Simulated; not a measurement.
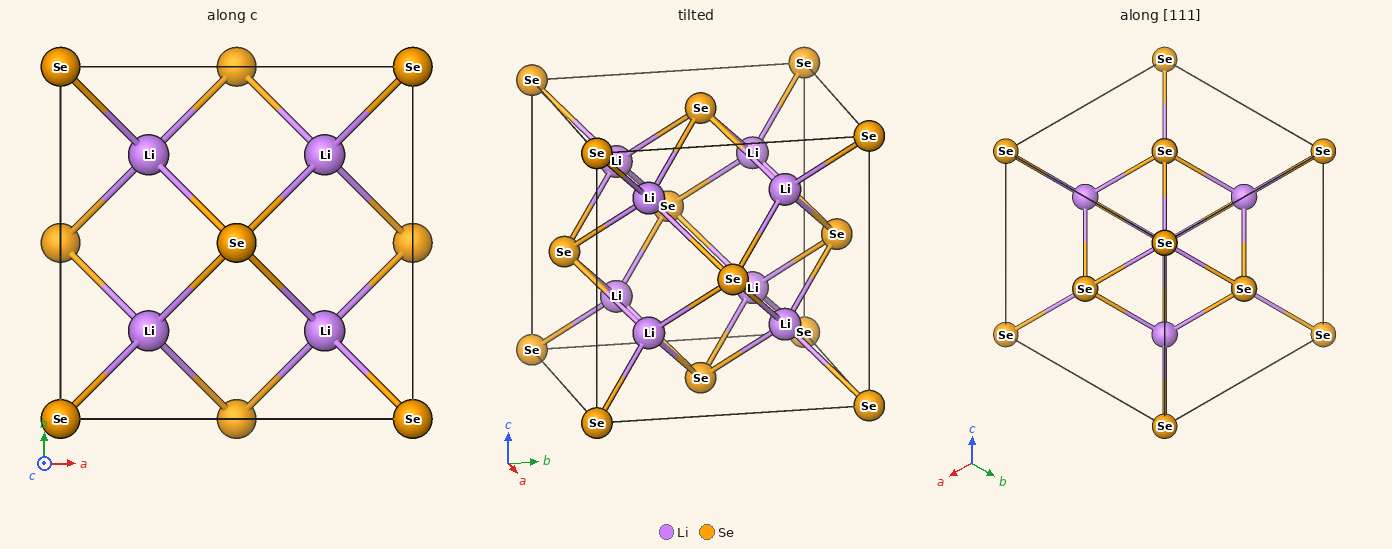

The crystal in a ball-and-stick representation, seen along the c axis, slightly off an axis and along [111]. The conventional unit cell is outlined; an atom on or near a face, edge or corner is repeated at each equivalent position.

Lattice: a = 6.185 Å, b = 6.185 Å, c = 6.185 Å, α = 90.00°, β = 90.00°, γ = 90.00°.

Contacts drawn as bonds: Li–Se up to 3.22 Å (cut-off distances).

> Determine the stoichiometry.

Li₂Se. The cell holds 8 Li, 4 Se, counting shared atoms by their share.

> Identify the Bravais lattice.

Face-centred cubic.

> What is the topology of the bonding, in broad terms?

The bonds build a three-dimensional framework.

Provenance: a structure as deposited in the Crystallography Open Database. The cell was then strained or its atoms displaced on purpose. It was run through an electronic-structure code as a DFT input.

Run time: the PBE single point behind this (3 atoms in its input) needed 2.2 s of wall time on one thread (processor not recorded). The program was a development build.
